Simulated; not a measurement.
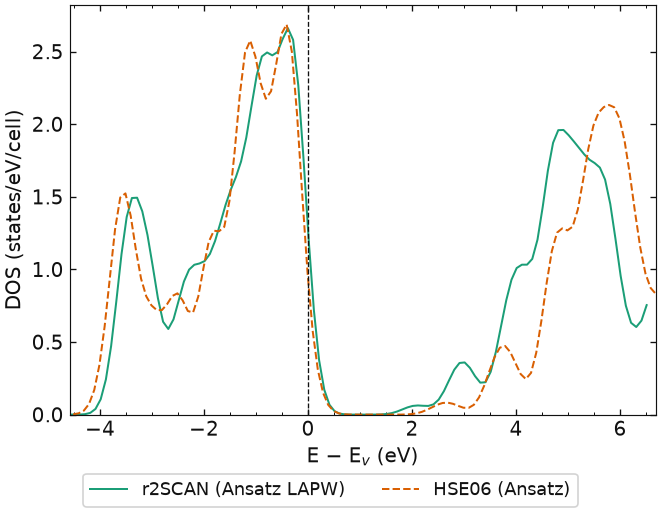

Total densities of states of CdS, space group P3m1, 2 atoms in the cell (a = 4.261 Å, c = 5.804 Å (hexagonal axes)), by two methods on the same cell. The DOS curves are built from the levels of the k mesh with Gaussians 0.55 eV wide, which also blur the band edges; ripples of that width can come from the mesh. Each is counted from its own valence-band top.

### How do the methods compare?

r2SCAN (LAPW) gives a gap of 1.91 eV and HSE06 gives a gap of 2.48 eV.

Settings. r2SCAN (LAPW): all-electron LAPW, no spin polarisation, no spin-orbit coupling, 7×7×5 k mesh, Fermi-Dirac smearing of 0.05 eV. HSE06: built-in PAW, no spin polarisation, no spin-orbit coupling, 6×6×4 k mesh, 420 eV cutoff, Fermi-Dirac smearing of 0.05 eV.

Gaps are the smallest over all k points computed. The two runs differ in basis as well. The usual form of CdS is wurtzite or zincblende. LDA, GGA and most meta-GGA functionals understate gaps. HSE06: the PAW data sets were made with another functional.

Wall times with 2 atoms in the input: HSE06 band structure, 53 s on one NVIDIA H100 GPU, with 2 threads of AMD EPYC 7R13 (Zen 3); r2SCAN band structure, 2.7 min on one thread of Intel Xeon at 2.5 GHz (Skylake/Cascade Lake). This isn't a like-for-like benchmark. The hosts were shared with other jobs. The program was a development build.
